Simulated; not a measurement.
Co$_{3}$Si: geometry relaxation (part 2 of 3)

Continued. System: Co$_{3}$Si (P6₃/mmc, 8 atoms in the cell). Method: DFT PBEsol, scalar-relativistic, plane waves, PAW; cutoff 420 eV, 12×12×10 k-mesh, Gaussian smearing of 0.1 eV, collinear spins. The structure derives from a Materials Project entry. The run did not end well. The run did not end well; see the last part.

Geometry of the input (Å; fractional positions):
```
4.9765  0.0000  0.0000
-2.4882  4.3097  0.0000
0.0000  0.0000  3.9728
Co 0.1675  0.3349  0.7500
Co 0.6651  0.8325  0.7500
Co 0.1675  0.8325  0.7500
Co 0.8325  0.6651  0.2500
Co 0.3349  0.1675  0.2500
Co 0.8325  0.1675  0.2500
Si 0.6667  0.3333  0.7500
Si 0.3333  0.6667  0.2500
```

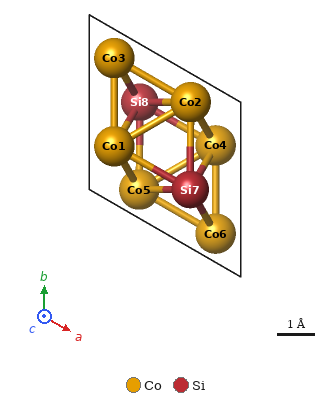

**Figure 1.** The geometry at step 4 of the log (ball-and-stick view of the cell of the calculation, along the c axis; atoms are numbered from 1 in the order of the input).

### Log, continued
```
SCF iter   1: F=—  HF=-31803.766002 eV  |F-HF|=—  |Δ(HF+E_count)|=         —  Δρ=1.17e-4 (↑1.09e-4 ↓1.17e-4)  dr2=1.30e-5  dr2_m=6.76e-6  M=-0.000 μB ∫|m|=0.001 μB  β_m=0.65  ethr=1.12e-8  ⟨swp⟩=2.2  Hψ=60424  notcnv=0
preconditioner: auto → none  [metal: Δε(μ)=0.001 eV  Ē_g=7.628 eV  σ=0.100 eV  W_gap=0.01  n_scr=8 (ndim 8)  ℏωp=32.5 eV  f_vac=0.000  D(μ)=9.55/eV (n_scr^D=136)]
SCF iter   2: F=—  HF=-31803.766002 eV  |F-HF|=—  |Δ(HF+E_count)|=   3.82e-8  Δρ=5.30e-5 (↑5.30e-5 ↓4.07e-5)  dr2=7.49e-6  dr2_m=9.22e-7  M=-0.000 μB ∫|m|=0.000 μB  β_m=0.43  ethr=1.12e-8  ⟨swp⟩=2.0  Hψ=23214  notcnv=0
SCF iter   3: F=—  HF=-31803.766000 eV  |F-HF|=—  |Δ(HF+E_count)|=   1.49e-6  Δρ=3.50e-5 (↑3.08e-5 ↓3.50e-5)  dr2=4.82e-7  dr2_m=6.30e-7  M=-0.000 μB ∫|m|=0.000 μB  β_m=0.47  ethr=6.80e-9  ⟨swp⟩=2.0  Hψ=23034  notcnv=0
SCF iter   4: F=—  HF=-31803.766000 eV  |F-HF|=—  |Δ(HF+E_count)|=   1.29e-7  Δρ=1.69e-5 (↑1.47e-5 ↓1.69e-5)  dr2=2.50e-7  dr2_m=8.62e-8  M=-0.000 μB ∫|m|=0.000 μB  β_m=0.39  ethr=4.38e-10  ⟨swp⟩=2.2  Hψ=24928  notcnv=0
iter 5 did not close the SCF: its close was put off for a magnetic moment that had not settled (scf_convergence_deferred on its scf_iter line)
SCF iter   5: F=-31803.766000 eV  HF=-31803.766000 eV  |F-HF|=1.24e-7  |Δ(HF+E_count)|=   7.17e-8  Δρ=9.61e-6 (↑8.15e-6 ↓9.61e-6)  dr2=1.50e-7  dr2_m=9.20e-9  M=-0.000 μB ∫|m|=0.000 μB  β_m=0.67  ethr=2.27e-10  ⟨swp⟩=2.0  Hψ=46179  notcnv=0
SCF iter   6: F=-31803.766000 eV  HF=-31803.766000 eV  |F-HF|=2.95e-8  |Δ(HF+E_count)|=   1.51e-8  Δρ=4.24e-6 (↑3.37e-6 ↓4.24e-6)  dr2=3.44e-8  dr2_m=2.35e-10  M=-0.000 μB ∫|m|=0.000 μB  ethr=1.37e-10  ⟨swp⟩=2.0  Hψ=39378  notcnv=0
the starting moments were not kept: the SCF closed with an absolute magnetisation of 1.4e-4 μB, where they sum to 6.72 μB in size (6 sites). That is at most 0.1 of that sum. Measured as dr2_m measures the in/out step, that magnetisation stands 8.5e-9 eV from none, at or under the dr2_threshold of 4.4e-7 eV: it is no larger than a step whose dr2_m would equal this threshold.
SCF 7 converged in 6 iterations: F = -31803.766000 eV  dr2 = 3.44e-8
relax step   7: F+E_penalty+E_count = -31803.76600026 eV  Δ(F+E_penalty+E_count) = -1.019e-4 eV  max|allowed force component| = 3.065e-3 eV/Å  Δτ_max = 0.0002 Å  P = +0.068 GPa  Ω = 80.818 Å³  energy of the carried Pulay correction = +4.177e-3 eV  (6 SCF iters, dr2 threshold 4.35e-7 eV, accepted)
Crystal: 8 atoms, lattice volume = 80.840 Å³
iter 1 solved again at ethr=1.34e-8 eV; its pass at ethr=3.10e-3 eV (dr2=1.47e-5 eV) is discarded
SCF iter   1: F=—  HF=-31803.766012 eV  |F-HF|=—  |Δ(HF+E_count)|=         —  Δρ=1.13e-4 (↑9.05e-5 ↓1.13e-4)  dr2=1.67e-5  dr2_m=3.46e-6  M=-0.002 μB ∫|m|=0.002 μB  β_m=0.65  ethr=1.34e-8  ⟨swp⟩=2.0  Hψ=60314  notcnv=0
preconditioner: auto → none  [metal: Δε(μ)=0.000 eV  Ē_g=7.624 eV  σ=0.100 eV  W_gap=0.00  n_scr=8 (ndim 8)  ℏωp=32.5 eV  f_vac=0.000  D(μ)=9.55/eV (n_scr^D=136)]
SCF iter   2: F=—  HF=-31803.766012 eV  |F-HF|=—  |Δ(HF+E_count)|=   1.76e-7  Δρ=1.13e-4 (↑1.08e-4 ↓1.13e-4)  dr2=2.78e-5  dr2_m=5.12e-7  M=-0.001 μB ∫|m|=0.001 μB  β_m=0.33  ethr=1.34e-8  ⟨swp⟩=2.0  Hψ=28831  notcnv=0
SCF iter   3: F=—  HF=-31803.766008 eV  |F-HF|=—  |Δ(HF+E_count)|=   3.80e-6  Δρ=3.81e-5 (↑3.69e-5 ↓3.81e-5)  dr2=5.28e-7  dr2_m=7.94e-7  M=-0.001 μB ∫|m|=0.001 μB  β_m=0.47  ethr=1.34e-8  ⟨swp⟩=2.0  Hψ=23007  notcnv=0
SCF iter   4: F=—  HF=-31803.766010 eV  |F-HF|=—  |Δ(HF+E_count)|=   1.47e-6  Δρ=2.07e-5 (↑1.07e-5 ↓2.07e-5)  dr2=3.92e-7  dr2_m=6.46e-8  M=-0.001 μB ∫|m|=0.001 μB  β_m=0.50  ethr=4.80e-10  ⟨swp⟩=2.7  Hψ=29108  notcnv=0
SCF iter   5: F=—  HF=-31803.766010 eV  |F-HF|=—  |Δ(HF+E_count)|=   5.06e-7  Δρ=1.03e-5 (↑3.57e-6 ↓1.03e-5)  dr2=7.80e-8  dr2_m=2.79e-8  M=-0.001 μB ∫|m|=0.001 μB  β_m=0.65  ethr=3.56e-10  ⟨swp⟩=2.0  Hψ=22667  notcnv=0
```

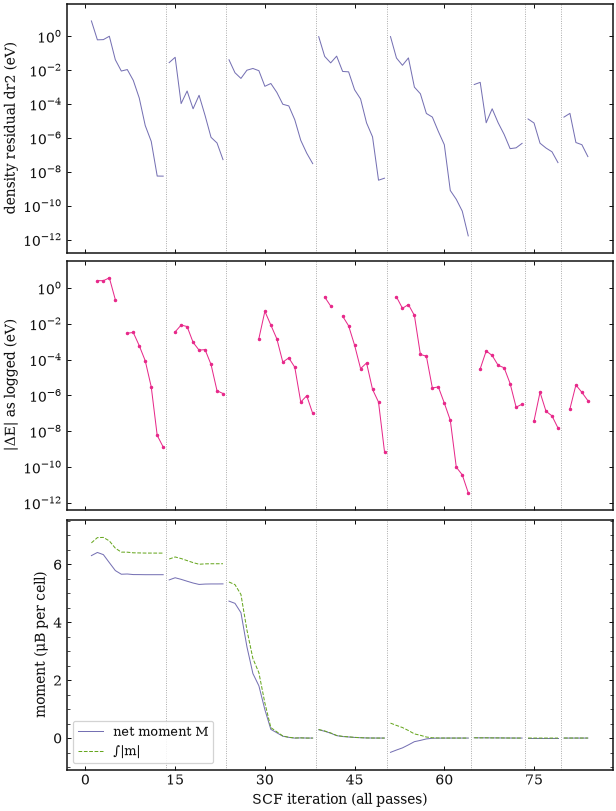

**Figure 2.** Convergence of the self-consistent field: density residual dr2, size of the energy change and magnetic moment against the SCF iteration. Dotted lines part the SCF passes that the log prints in full. The net moment goes from 6.3 to 0.0 μB per cell, and ∫|m| falls to zero.

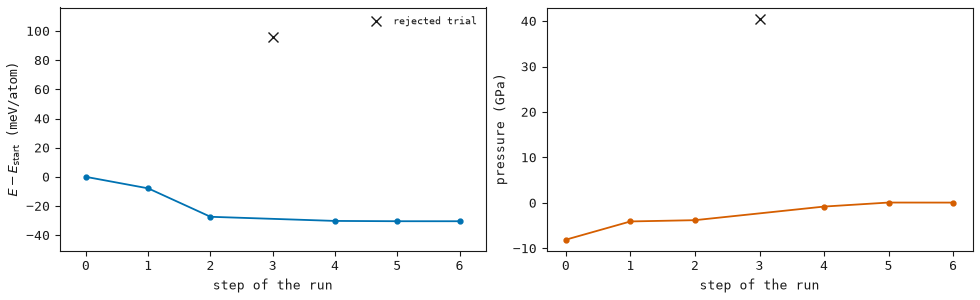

**Figure 3.** Progress of the relaxation, step by step (the first geometry is step 0 here and step 1 in the log).

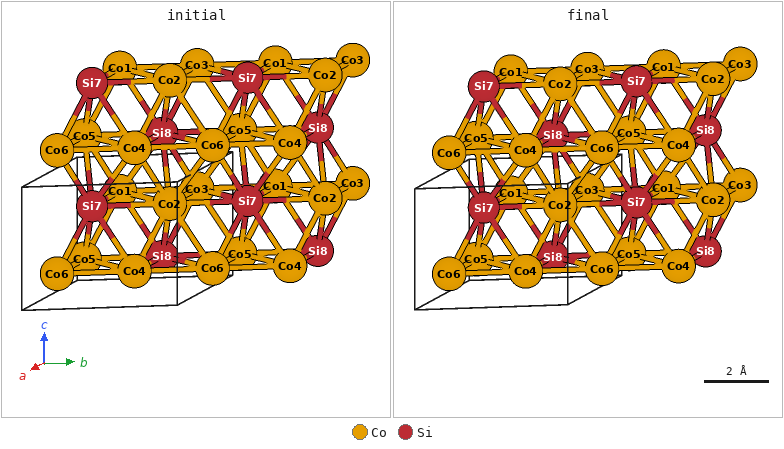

**Figure 4.** Before (left) and after (right) the relaxation, at one scale (ball-and-stick view of the cell of the calculation, repeated 1 × 2 × 2, seen slightly off an axis). The energy falls by 30.4 meV per atom in 6 geometry steps. The largest force component goes from 0.094 to 0.0031 eV/Å. Pressure: −8.09 GPa at the start and 0.07 GPa at the end. The line search rejected the trial step at point 3 (counted from 0) and went back. The largest moves relative to the cell, 0.009 Å, are those of Co1, Co2, Co3, Co4, Co5 and Co6. Si stays in place. Cell: a = b 4.976 → 4.890 Å (−1.7 %), c 3.973 → 3.902 Å (−1.8 %). Volume −5.1 %. Distances before and after: Co1–Co2 2.500 → 2.442 Å, Co1–Co5 2.456 → 2.407 Å, Co1–Si7 2.488 → 2.445 Å, Co1–Si8 2.447 → 2.409 Å. The space group stays P6_3/mmc (No. 194). (Atoms are counted from 1 in the order of the input.)

```
Step cancelled. What follows is not a result of the run: it is the report of the last solve that finished, which converged after 6 SCF iterations.
Magnetization: -0.0001 μB (54.9999 up, 55.0001 down)
Absolute magnetization: 0.0001 μB (∫|ρ↑−ρ↓|, with the PAW one-centre terms)
Spin contamination: 0.0000 ħ² per cell (⟨S²⟩ above its minimum at these occupations)
Per-site moments (μB) at R_I (Å): [(-2.2793221581585376e-5, 0.9929542027683738), (-2.2793221581493256e-5, 0.9929542027683738), (-2.279322158153363e-5, 0.9929542027683738), (-2.2793221581851436e-5, 0.9929542027683738), (-2.2793221581454777e-5, 0.9929542027683738), (-2.279322158158189e-5, 0.9929542027683738), (1.4160882745804775e-6, 0.9938902250589731), (1.4160882743883622e-6, 0.9938902250589728)]
Free energy (F): -31803.766000 eV
Harris-Foulkes:  -31803.766000 eV  (|F-HF|=2.95e-8)
Internal energy: -31803.718245 eV  (E = F + TS)
E sigma→0 (E₀):  -31803.742123 eV
Entropy (-TS):   -0.047755 eV (-5.969 meV/atom)
Fermi energy:    18.983035 eV
--- Per-component energies (eV) ---
  E_band       = -1321.184067
  E_kinetic    = 2838.306989
  E_local      = -18821.602265  (includes V_loc(G=0)·N_el)
  E_nonlocal   = 2785.856116
  E_hartree    = 8075.417087
  E_xc         = -1068.490246
  E_vxc        = -1337.666728  (∫ρ·V_xc dr)
  E_paw        = -9897.469832  (= ΣΔE_a)
  E_vpaw       = -2936.945763  (= ΣTr[D̂ρ^β])
  E_aug_tail   = 0.000187  (compensation charges beyond the density's cutoff)
  E_ewald      = -15716.929918
  E_core_change = 1.193637  (= ΣΔE_core)
  E_smearing   = -0.047755  (= −TS)
  E_closure    = -0.000000  (closes the sum)
  Σ components = -31803.766000   (vs F -31803.766000, Δ=0.00e0)
--- Forces (eV/Å), atoms counted from 1 ---
  atom   1  Co    -0.00000000    -0.00306482     0.00000000
  atom   2  Co     0.00265421     0.00153241     0.00000000
  atom   3  Co    -0.00265421     0.00153241    -0.00000000
  atom   4  Co    -0.00000000     0.00306482     0.00000000
  atom   5  Co    -0.00265421    -0.00153241    -0.00000000
  atom   6  Co     0.00265421    -0.00153241     0.00000000
  atom   7  Si     0.00000000     0.00000000     0.00000000
  atom   8  Si    -0.00000000    -0.00000000     0.00000000
  max |Σ_I F_I| component: 4.80e-17 eV/Å
--- Stress (GPa, compression-positive) ---
       -0.167598      -0.000000       0.000000
       -0.000000      -0.167598       0.000000
        0.000000      -0.000000       0.070141
  P = ⅓ Tr σ = -0.0884 GPa (-0.884 kbar)
--- Band table (eV; the first three rows and the last of 228) ---
  k-point 0 ↑: bands = ["-75.6507", "-75.6000", "-75.6000", "-75.5922", "-75.5715", "-75.5715", "-39.2365", "-39.2248", "-39.1495", "-39.1290", "-39.1290", "-39.1225", "-39.1225", "-39.1035", "-39.1035", "-39.0326", "-38.9700", "-38.9700", "-38.9213", "-38.9188", "-38.9059", "-38.9059", "-38.9013", "-38.9013", "6.7096", "10.6350", "13.9242", "14.0781", "14.0781", "14.1273", "14.1273", "14.4720", "14.5821", "15.1274", "15.1274", "15.5113", "15.5113", "15.9665", "16.5383", "16.6762", "16.8236", "17.0520", "17.0520", "17.1838", "17.1838", "18.0731", "18.0731", "18.2178", "18.2178", "18.5136", "18.5136", "18.5751", "18.5751", "18.6670", "19.4034", "19.5713", "19.5978", "19.7749", "20.1463", "20.1463", "20.9632", "20.9632", "22.7059", "23.9467", "25.9835", "25.9835", "27.0963", "27.0963", "27.4862", "28.2850", "28.2850"]
  k-point 1 ↑: bands = ["-75.6493", "-75.5993", "-75.5993", "-75.5937", "-75.5722", "-75.5722", "-39.2338", "-39.2242", "-39.1559", "-39.1559", "-39.1464", "-39.1110", "-39.1110", "-39.0909", "-39.0909", "-39.0298", "-38.9671", "-38.9671", "-38.9278", "-38.9216", "-38.9061", "-38.9061", "-38.9011", "-38.9011", "6.8053", "10.5840", "13.9172", "14.0941", "14.0941", "14.1928", "14.1928", "14.3108", "14.5165", "15.1709", "15.1709", "15.4983", "15.4983", "15.9110", "16.5704", "16.8157", "16.8767", "17.1228", "17.1228", "17.1409", "17.1409", "18.0633", "18.0633", "18.1469", "18.1469", "18.5319", "18.5319", "18.5588", "18.5660", "18.5660", "19.3797", "19.5123", "19.5940", "19.7439", "20.0595", "20.0595", "20.9086", "20.9086", "23.1445", "23.6424", "25.7858", "25.7858", "26.6468", "26.6468", "27.8466", "28.0466", "28.4137"]
  k-point 2 ↑: bands = ["-75.6452", "-75.5978", "-75.5972", "-75.5972", "-75.5742", "-75.5742", "-39.2275", "-39.2228", "-39.1784", "-39.1784", "-39.1360", "-39.1297", "-39.1297", "-39.0548", "-39.0548", "-39.0218", "-38.9614", "-38.9614", "-38.9466", "-38.9297", "-38.9067", "-38.9067", "-38.9011", "-38.9011", "7.0878", "10.4106", "13.6711", "13.9483", "14.1444", "14.1444", "14.3634", "14.3634", "14.6127", "15.2951", "15.2951", "15.4791", "15.4791", "15.8917", "16.3982", "17.0259", "17.0259", "17.0333", "17.3037", "17.3037", "17.3679", "18.0099", "18.0099", "18.0196", "18.0196", "18.2334", "18.5159", "18.5159", "18.5668", "18.5668", "19.1927", "19.4681", "19.5831", "19.6509", "19.8343", "19.8343", "20.7287", "20.7287", "23.1305", "24.1481", "25.3491", "25.3491", "25.8805", "25.8805", "26.8496", "28.8513", "28.8513"]
  k-point 113 ↓: bands = ["-75.6037", "-75.6037", "-75.6035", "-75.6035", "-75.5857", "-75.5857", "-39.1768", "-39.1768", "-39.1597", "-39.1597", "-39.1357", "-39.1357", "-39.0400", "-39.0400", "-39.0387", "-39.0387", "-38.9825", "-38.9825", "-38.9802", "-38.9802", "-38.9395", "-38.9395", "-38.9249", "-38.9249", "9.9201", "9.9201", "11.9875", "11.9875", "13.2472", "13.2472", "15.0254", "15.0254", "15.2791", "15.2791", "15.9277", "15.9277", "16.0305", "16.0305", "16.2675", "16.2675", "16.8725", "16.8725", "17.1403", "17.1403", "17.2790", "17.2790", "17.8516", "17.8516", "17.9530", "17.9530", "18.5023", "18.5023", "18.5988", "18.5988", "18.9559", "18.9559", "19.2505", "19.2505", "19.2525", "19.2525", "22.1850", "22.1850", "24.0414", "24.0414", "24.8692", "24.8692", "28.3634", "28.3634", "28.7949", "28.7949", "30.6597"]
End of that report.
Error: SIGTERM received: cancelled by the caller after 5 completed SCF iterations
```

### Trajectory as extended XYZ (Å, eV, eV/Å), 7 frames, from step=1 to step=7
```
8
Lattice="4.9765 0.0000 0.0000 -2.4882 4.3098 0.0000 0.0000 0.0000 3.9728" Properties=species:S:1:pos:R:3:forces:R:3 step=1 energy=-31803.52255 pressure_GPa=-8.09
Co    0.0000    1.4435    2.9796    0.0000   0.0939   0.0000
Co    1.2381    3.5880    2.9796   -0.0814  -0.0470   0.0000
Co   -1.2381    3.5880    2.9796    0.0814  -0.0470   0.0000
Co    2.4882    2.8662    0.9932    0.0000  -0.0939   0.0000
Co    1.2501    0.7218    0.9932    0.0814   0.0470   0.0000
Co    3.7263    0.7218    0.9932   -0.0814   0.0470   0.0000
Si    2.4882    1.4366    2.9796    0.0000   0.0000   0.0000
Si    0.0000    2.8732    0.9932    0.0000   0.0000   0.0000
8
Lattice="4.9435 0.0000 0.0000 -2.4718 4.2812 0.0000 0.0000 0.0000 3.9500" Properties=species:S:1:pos:R:3:forces:R:3 step=2 energy=-31803.58561 pressure_GPa=-4.08
Co    0.0000    1.4354    2.9625    0.0000   0.0329   0.0000
Co    1.2287    3.5635    2.9625   -0.0285  -0.0164   0.0000
Co   -1.2287    3.5635    2.9625    0.0285  -0.0164   0.0000
Co    2.4718    2.8458    0.9875    0.0000  -0.0329   0.0000
Co    1.2431    0.7177    0.9875    0.0285   0.0164   0.0000
Co    3.7004    0.7177    0.9875   -0.0285   0.0164   0.0000
Si    2.4718    1.4271    2.9625    0.0000   0.0000   0.0000
Si    0.0000    2.8541    0.9875    0.0000   0.0000   0.0000
8
Lattice="4.9146 0.0000 0.0000 -2.4573 4.2562 0.0000 0.0000 0.0000 3.9210" Properties=species:S:1:pos:R:3:forces:R:3 step=3 energy=-31803.74156 pressure_GPa=-3.80
Co    0.0000    1.4275    2.9407    0.0000  -0.2747   0.0000
Co    1.2211    3.5424    2.9407    0.2379   0.1374   0.0000
Co   -1.2211    3.5424    2.9407   -0.2379   0.1374   0.0000
Co    2.4573    2.8287    0.9802    0.0000   0.2747   0.0000
Co    1.2362    0.7137    0.9802   -0.2379  -0.1374   0.0000
Co    3.6784    0.7137    0.9802    0.2379  -0.1374   0.0000
Si    2.4573    1.4187    2.9407    0.0000   0.0000   0.0000
Si    0.0000    2.8374    0.9802    0.0000   0.0000   0.0000
8
Lattice="4.7297 0.0000 0.0000 -2.3649 4.0961 0.0000 0.0000 0.0000 3.7247" Properties=species:S:1:pos:R:3:forces:R:3 step=4 energy=-31802.75515 pressure_GPa=40.55 accepted=F
Co    0.0000    1.3525    2.7935    0.0000   0.5008   0.0000
Co    1.1936    3.4198    2.7935   -0.4337  -0.2504   0.0000
Co   -1.1936    3.4198    2.7935    0.4337  -0.2504   0.0000
Co    2.3649    2.7436    0.9312    0.0000  -0.5008   0.0000
Co    1.1713    0.6762    0.9312    0.4337   0.2504   0.0000
Co    3.5585    0.6762    0.9312   -0.4337   0.2504   0.0000
Si    2.3649    1.3654    2.7935    0.0000   0.0000   0.0000
Si    0.0000    2.7307    0.9312    0.0000   0.0000   0.0000
8
Lattice="4.8980 0.0000 0.0000 -2.4490 4.2418 0.0000 0.0000 0.0000 3.9025" Properties=species:S:1:pos:R:3:forces:R:3 step=5 energy=-31803.76428 pressure_GPa=-0.81
Co    0.0000    1.4147    2.9269    0.0000  -0.0723   0.0000
Co    1.2238    3.5345    2.9269    0.0626   0.0362   0.0000
Co   -1.2238    3.5345    2.9269   -0.0626   0.0362   0.0000
Co    2.4490    2.8271    0.9756    0.0000   0.0723   0.0000
Co    1.2252    0.7074    0.9756   -0.0626  -0.0362   0.0000
Co    3.6729    0.7074    0.9756    0.0626  -0.0362   0.0000
Si    2.4490    1.4139    2.9269    0.0000   0.0000   0.0000
Si    0.0000    2.8279    0.9756    0.0000   0.0000   0.0000
8
Lattice="4.8914 0.0000 0.0000 -2.4457 4.2361 0.0000 0.0000 0.0000 3.9003" Properties=species:S:1:pos:R:3:forces:R:3 step=6 energy=-31803.76590 pressure_GPa=0.08
Co    0.0000    1.4103    2.9252    0.0000  -0.0071   0.0000
Co    1.2244    3.5309    2.9252    0.0062   0.0036   0.0000
Co   -1.2244    3.5309    2.9252   -0.0062   0.0036   0.0000
Co    2.4457    2.8258    0.9751    0.0000   0.0071   0.0000
Co    1.2214    0.7051    0.9751   -0.0062  -0.0036   0.0000
Co    3.6701    0.7051    0.9751    0.0062  -0.0036   0.0000
Si    2.4457    1.4120    2.9252    0.0000   0.0000   0.0000
Si    0.0000    2.8241    0.9751    0.0000   0.0000   0.0000
8
Lattice="4.8902 0.0000 0.0000 -2.4451 4.2350 0.0000 0.0000 0.0000 3.9023" Properties=species:S:1:pos:R:3:forces:R:3 step=7 energy=-31803.76600 pressure_GPa=0.07
Co    0.0000    1.4097    2.9268    0.0000  -0.0031   0.0000
Co    1.2242    3.5302    2.9268    0.0027   0.0015   0.0000
Co   -1.2242    3.5302    2.9268   -0.0027   0.0015   0.0000
Co    2.4451    2.8253    0.9756    0.0000   0.0031   0.0000
Co    1.2209    0.7049    0.9756   -0.0027  -0.0015   0.0000
Co    3.6693    0.7049    0.9756    0.0027  -0.0015   0.0000
Si    2.4451    1.4117    2.9268    0.0000   0.0000   0.0000
Si    0.0000    2.8234    0.9756    0.0000   0.0000   0.0000
```

### Outcome

```json
{"quantity": "outcome", "value": "stopped at the time limit"}
{"quantity": "space group (tolerance 0.01 Å)", "value": "P6₃/mmc (194)"}
{"quantity": "final cell", "value": "a = 4.890 Å, b = 4.890 Å, c = 3.902 Å, α = 90.00°, β = 90.00°, γ = 120.00°"}
{"quantity": "wall time", "value": "9.2 min (CPU time 18 min)"}
{"quantity": "peak memory", "value": "1.2 GiB"}
```
